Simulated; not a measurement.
**BN: 5 runs along one coordinate**

System: BN (P-1, 4 atoms in the cell).
Method: DFT, PBE, PAW with the program's default frozen-core files, scalar-relativistic, no spin polarisation.

The 5 runs differ only in the geometry, by a strain of the cell at fixed fractional positions. Against run 3, the strain is εxx = 0.01 η, εxy = η, εxz = η, εyy = 0.01 η, εyz = η and εzz = 0.01 η. The structure derives from an entry of the Crystallography Open Database.

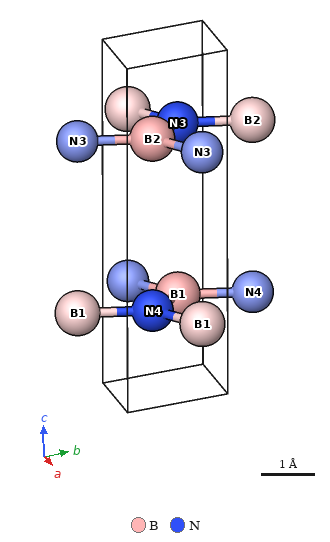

Figure 1. The structure of run 3 (ball-and-stick view of the cell of the calculation, seen slightly off an axis; neighbours outside the cell are drawn fainter; atoms are numbered from 1 in the order of the input).

## Input of run 3
```yaml
crystal:
  lattice:
    - [2.5039917043, -0.0125199585, -0.0125199585]
    - [-1.2628384543, 2.1747804061, -0.0045826229]
    - [-0.033306, -0.033306, 6.6612]
  atoms:
    - { symbol: B, position: [0.3333333333, 0.6666666667, 0.25] }
    - { symbol: B, position: [0.6666666667, 0.3333333333, 0.75] }
    - { symbol: "N", position: [0.3333333333, 0.6666666667, 0.75] }
    - { symbol: "N", position: [0.6666666667, 0.3333333333, 0.25] }
kpoints:
  mp_grid: { grid: [11, 11, 4] }
scf:
  occupations: { method: fermi_dirac, width: 0.02 }
hamiltonian:
  xc: pbe
  pseudopotentials: { kind: paw }
output:
  forces: true
  stress: true
  eigenvalues: true
  efg: { contact_densities: true }
```

Command:
```bash
dft run input.yaml --threads 1 --pin off --max-ram 4096MiB --backend cpu --events-out ev --progress --plain --runs-dir out
```

Run 2 differs from it as follows:
```diff
-    - [2.5039917043, -0.0125199585, -0.0125199585]
-    - [-1.2628384543, 2.1747804061, -0.0045826229]
-    - [-0.033306, -0.033306, 6.6612]
+    - [2.5039917043, -0.025039917, -0.025039917]
+    - [-1.2736810565, 2.1810403853, -0.0091652458]
+    - [-0.066612, -0.066612, 6.6612]
```

## Results, with one run withheld

```tsv
run	strain parameter η (%)	free energy per atom, from the lowest run given (meV)	pressure (GPa)	gap on the mesh (eV)
1	−1.0051	8.62	3.52	4.23
2	−0.5025	?	?	?
3	0.0000	0.00	3.34	4.30
4	1.5076	3.32	3.41	4.26
5	2.0102	8.88	3.53	4.21
```

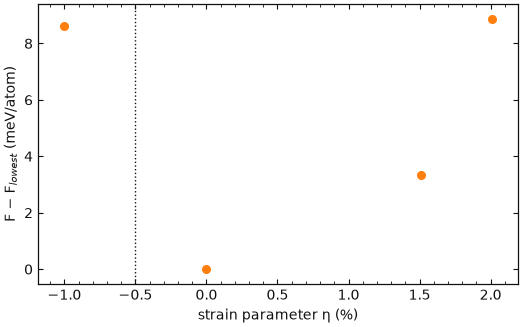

Figure 2. Free energy per atom of the runs given; the dotted line marks run 2.

What should run 2 give?

A quadratic polynomial in the coordinate, fitted to the 4 runs given, misses them by at most 0.04 meV per atom. With x = η − 0.6282, it reads F = −1.0015 + 1.1603 x + 4.3209 x² (meV per atom). At run 2 it gives 3.21 meV per atom, and the run itself gives 3.24. The fit has its minimum at η = 0.4939 %. The gap on the mesh lies between 4.21 eV (run 5) and 4.30 eV (run 3); run 2 has 4.27 eV. These are gaps of this functional on this mesh, which can miss the band edges; they aren't the measured gap.

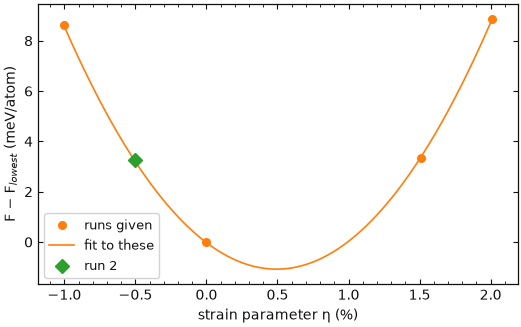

Figure 3. The fit and the withheld run.

## Output, shortened to warnings, some set-up lines, iterations and results (run 2)
```
Basis set: ecut = 420 eV, 691 PW (Γ), exchange–correlation on 36×36×90 points (8 copies of the dense FFT grid, shifted against one another)
Symmetry: 2 space group operations
k-points: 243 of 484
Initial density: superposition of atomic densities (neutral atoms: chi_scale 0, normalization atom), corrected by the library's trained network
[...]
SCF iter   1: F=—  HF=-1084.790714 eV  |F-HF|=—  |Δ(HF+E_count)|=         —  Δρ=1.52e-3  dr2=2.33e-4  ethr=1.77e-3  ⟨swp⟩=6.4  Hψ=18296  notcnv=0
SCF iter   2: F=—  HF=-1084.791764 eV  |F-HF|=—  |Δ(HF+E_count)|=   1.05e-3  Δρ=7.55e-4  dr2=4.46e-5  ethr=1.45e-6  ⟨swp⟩=2.1  Hψ=7574  notcnv=0
SCF iter   3: F=—  HF=-1084.792056 eV  |F-HF|=—  |Δ(HF+E_count)|=   2.92e-4  Δρ=3.48e-4  dr2=9.08e-6  ethr=2.79e-7  ⟨swp⟩=2.0  Hψ=4608  notcnv=0
SCF iter   4: F=-1084.792135 eV  HF=-1084.792135 eV  |F-HF|=3.23e-7  |Δ(HF+E_count)|=   7.94e-5  Δρ=2.21e-5  dr2=6.01e-8  ethr=5.67e-8  ⟨swp⟩=2.0  Hψ=4836  notcnv=0
SCF iter   5: F=-1084.792136 eV  HF=-1084.792136 eV  |F-HF|=2.49e-9  |Δ(HF+E_count)|=   3.52e-7  Δρ=5.09e-6  dr2=1.73e-8  ethr=3.75e-10  ⟨swp⟩=2.0  Hψ=4860  notcnv=0
SCF iter   6: F=-1084.792136 eV  HF=-1084.792136 eV  |F-HF|=1.16e-9  |Δ(HF+E_count)|=   4.50e-9  Δρ=2.34e-6  dr2=3.06e-9  ethr=1.08e-10  ⟨swp⟩=2.0  Hψ=10082  notcnv=0
SCF 1 converged in 6 iterations: F = -1084.792136 eV  dr2 = 3.06e-9
SCF converged after 6 iterations
Free energy (F): -1084.792136 eV
Harris-Foulkes:  -1084.792136 eV  (|F-HF|=1.16e-9)
Internal energy: -1084.792136 eV  (E = F + TS)
E sigma→0 (E₀):  -1084.792136 eV
Fermi energy:    6.898833 eV
--- Per-component energies (eV) ---
  E_band       = -38.416348
  E_kinetic    = 366.936592
  E_local      = -696.061932  (includes V_loc(G=0)·N_el)
  E_nonlocal   = 115.672687
  E_hartree    = 224.793035
  E_xc         = -184.453440
  E_vxc        = -228.848336  (∫ρ·V_xc dr)
  E_paw        = -413.650137  (= ΣΔE_a)
  E_vpaw       = -45.701460  (= ΣTr[D̂ρ^β])
  E_aug_tail   = 0.000200  (compensation charges beyond the density's cutoff)
  E_ewald      = -498.029140
  E_smearing   = -0.000000  (= −TS)
  E_closure    = -0.000000  (closes the sum)
  Σ components = -1084.792136   (vs F -1084.792136, Δ=0.00e0)
--- Forces (eV/Å), atoms counted from 1 ---
  atom   1  B      0.25027250     0.01228491    -0.00307561
  atom   2  B     -0.25027250    -0.01228491     0.00307561
  atom   3  N      0.25440561     0.01232600    -0.00242769
  atom   4  N     -0.25440561    -0.01232600     0.00242769
  max |Σ_I F_I| component: 0.00e0 eV/Å
--- Stress (GPa, compression-positive) ---
        3.690213       7.440123       0.006622
        7.440141       3.674696       0.005490
        0.006629       0.005507       2.867104
  P = ⅓ Tr σ = 3.4107 GPa (34.107 kbar)
--- PAW observables at the nuclei: V_zz in 10²¹ V/m², potentials from the cell's mean, atoms counted from 1 ---
  atom   1  B  V_zz =    +2.816221   η = 0.0585   by run symmetry: allowed
            electrostatic potential = -322.249566 V   contact ρ = 486.867881 e/Å³
  atom   2  B  V_zz =    +2.816221   η = 0.0585   by run symmetry: allowed
            electrostatic potential = -322.249566 V   contact ρ = 486.867881 e/Å³
  atom   3  N  V_zz =    +0.522090   η = 0.2456   by run symmetry: allowed
            electrostatic potential = -512.117233 V   contact ρ = 1411.220221 e/Å³
  atom   4  N  V_zz =    +0.522090   η = 0.2456   by run symmetry: allowed
            electrostatic potential = -512.117233 V   contact ρ = 1411.220221 e/Å³
```

Run times: 5 timed runs behind this (inputs of 4 atoms) needed 3.2 to 5.2 s of wall time each (median 4.9 s), on one thread of Intel Xeon 6975P-C (Granite Rapids). The hosts were shared, and the program was a development build.
